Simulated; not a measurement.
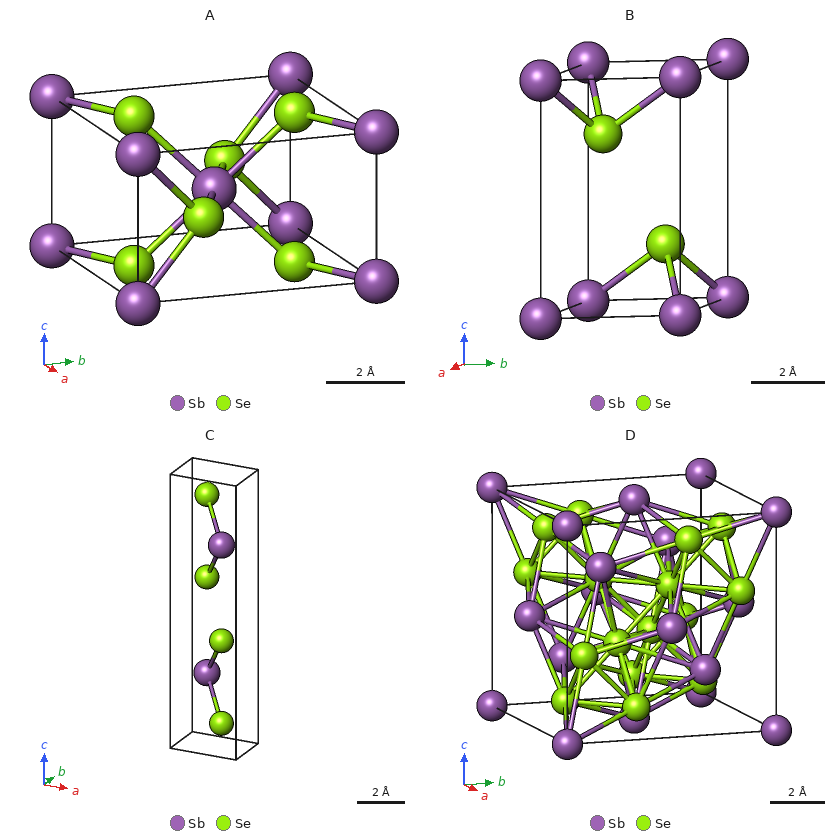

Four structures of SbSe2, each relaxed to rest (conventional cells in solid outline, small ones repeated, each panel with its own scale). Method: DFT PBE, scalar-relativistic, plane waves, PAW, without spin polarisation.

Question: Name the structure in each panel.

Answer: A: 6 atoms a cell on a primitive orthorhombic lattice, Pnnm; B: cadmium iodide (CdI₂, 1T) type, P-3m1; C: 6 atoms a cell on a primitive hexagonal lattice, P6_3/mmc; D: cubic Laves phase (C15, MgCu₂ type), Fd-3m.

Question: Rank them by energy, lowest first.

Answer: B, then A (+116 meV/atom), C (+177 meV/atom) and D (+756 meV/atom), energies at zero smearing.

Question: Collect the results in a table.

Answer:
| panel | structure | E − E(lowest) (meV/atom) | volume (Å³/atom) | gap (eV) |
| --- | --- | --- | --- | --- |
| B | P-3m1 | 0 | 28.8 | metal |
| A | Pnnm | 116 | 27.6 | metal |
| C | P6_3/mmc | 177 | 26.3 | metal |
| D | Fd-3m | 756 | 23.2 | metal |

Some of these may be structure types tried for this composition rather than known phases, and the most stable form need not be among them. Gaps are taken on the k-mesh, the band path or extra points of each run.

Run times: 4 timed runs behind this (PBE cell relaxation; inputs of 3 to 6 atoms) took 37 s to 11 min of wall time each, on one thread of various Arm Neoverse and Intel Xeon processors (where recorded). Some hosts were shared, and the program was a development build.
